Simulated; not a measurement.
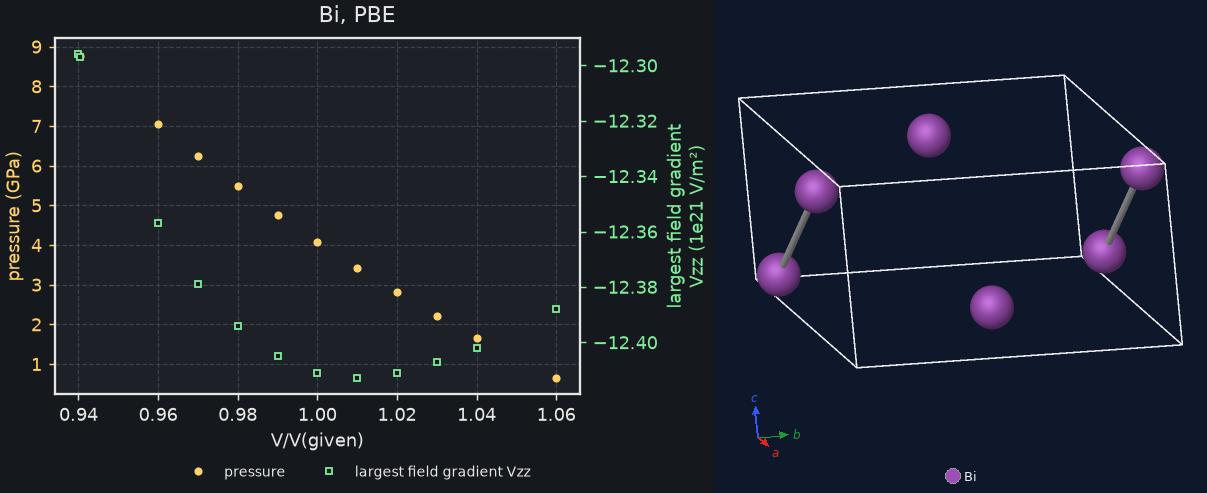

The figure shows the pressure and largest field gradient Vzz against V/V(given) for Bi, space group C2/m (No. 12). The conventional cell is drawn beside the plot.

Cell as given: a = 4.524 Å, b = 4.524 Å, c = 3.300 Å, α = 104.90°, β = 104.90°, γ = 84.97°; 2 atoms.

Calculation: periodic Kohn-Sham DFT of a crystal at fixed atoms, scaled to the stated factor times the given cell; pressure positive in compression. Level: PBE, no spin-orbit coupling.

| setting | value |
| --- | --- |
| method | frozen-core PAW |
| relativity | scalar |
| k mesh | 8×8×11 |
| occupations | Fermi–Dirac |
| smearing width | 0.05 eV |
| wave cutoff | 420 eV |
| PAW set | soft_2 |

V(given) is 31.53 Å³/atom.

Read off the course of the pressure.

It falls from 8.807 GPa at V/V(given) 0.9400 to 0.642 GPa at 1.0600.

How does the largest field gradient Vzz vary with V/V(given)?

It goes from −12.296 1e21 V/m² at V/V(given) 0.9400 to −12.388 1e21 V/m² at 1.0600, not monotonically, with a low of −12.413 1e21 V/m² at 1.0100.

Caveats: field gradient without spin-orbit coupling on heavy atoms; no gap: field gradients move with the k mesh; no spin-orbit coupling on heavy atoms; the volumes run don't bracket the minimum of the energy, so any equilibrium value is extrapolated; the atomic fractions, and in a volume scan the shape, are frozen while scaling, which makes layered, chain and framework solids too stiff.

The computed values:

| V/V(given) | pressure (GPa) | largest field gradient Vzz (1e21 V/m²) |
| --- | --- | --- |
| 0.9400 | 8.807 | −12.296 |
| 0.9405 | 8.761 | −12.297 |
| 0.9600 | 7.057 | −12.357 |
| 0.9700 | 6.251 | −12.379 |
| 0.9800 | 5.486 | −12.394 |
| 0.9900 | 4.761 | −12.405 |
| 1.0000 | 4.074 | −12.411 |
| 1.0100 | 3.423 | −12.413 |
| 1.0200 | 2.806 | −12.411 |
| 1.0300 | 2.221 | −12.407 |
| 1.0400 | 1.666 | −12.402 |
| 1.0600 | 0.642 | −12.388 |

Run times: 12 timed runs behind this (inputs of 2 atoms) took 9 to 26 s of wall time each (median 12 s), on one thread of Intel Xeon Platinum 8375C (Ice Lake) or Intel Xeon Platinum 8488C (Sapphire Rapids). Launch command: `dft run input.yaml --threads 1 --pin off --max-ram 3072MiB --backend cpu --events-out ev --progress --plain --runs-dir out`. The hosts were shared, so the times are rough. The program was a development build.
